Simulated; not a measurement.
System: YHSe, space group P-6m2 (No. 187).

Starting cell:
```yaml
crystal:
  lattice:
    - [3.84428, 0.00000, 0.00000]
    - [-1.92214, 3.32925, 0.00000]
    - [0.00000, 0.00000, 3.91689]
  atoms:
    - { symbol: H, position: [0.33333, 0.66667, 0.00000] }
    - { symbol: Se, position: [0.66667, 0.33333, 0.50000] }
    - { symbol: Y, position: [0.00000, 0.00000, 0.00000] }
```

How it was computed, with an electronic-structure code: plane-wave density functional theory, PAW datasets, fixed occupations: proper piezoelectric stress tensor with relaxed ions (rows x y z of polarisation, columns xx yy zz yz xz xy, engineering shears) from finite strains and Berry phases. Level: PBE, no spin polarisation.

- PAW set: soft_2
- wave cutoff: 420 eV
- k mesh: 10×10×10

Predict the piezoelectric tensor e in Voigt notation.

The largest components, equal in size at 0.338 C/m², are e16, e21 and e22. Three components exceed 1 % of the largest: e16 = −0.338, e21 = −0.338, e22 = 0.338 C/m².

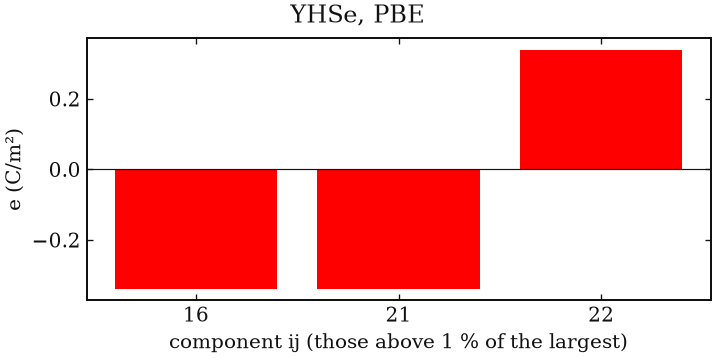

Run time: the PBE elastic-constant run behind this (3 atoms in its input) needed 3.9 min on 4 threads of Intel Xeon at 2.5 GHz (Skylake/Cascade Lake), with a peak memory of 0.75 GiB. The host was shared, so the time is rough. The program was a development build.
